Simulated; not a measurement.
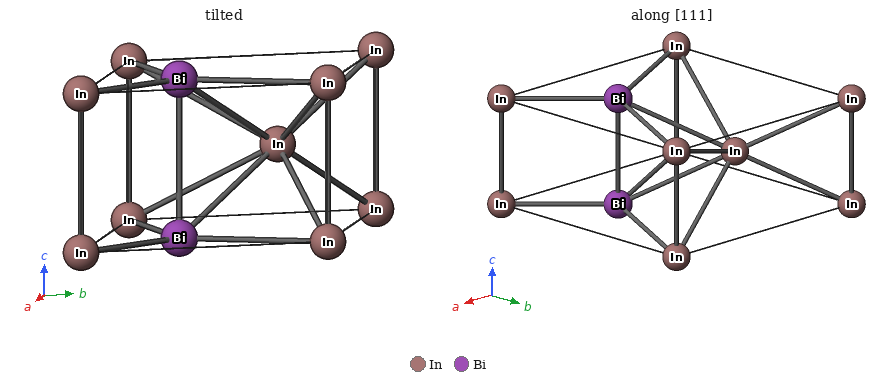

The figure gives a ball-and-stick picture of the atoms, viewed slightly off an axis and along [111]. The conventional unit cell is drawn as a box. Cell: a = 5.518 Å, b = 5.518 Å, c = 3.376 Å, α = 90.00°, β = 90.00°, γ = 120.00°.

- Its composition is In2Bi.
- Space group P-6m2 (No. 187), lattice primitive hexagonal.
- The cell comprises 1 formula unit: 2 In, 1 Bi.
- Within bonding distance, the neighbour counts come to In 11 to 14 (mean 12.5) and Bi 11.

Starting structure: a structure listed in the Materials Project. The cell was then strained or its atoms displaced on purpose. It was run through an electronic-structure code as a DFT input.

Run time: the r2SCAN single point behind this (3 atoms in its input) took 73 s on one thread (processor not recorded). The program was a development build.
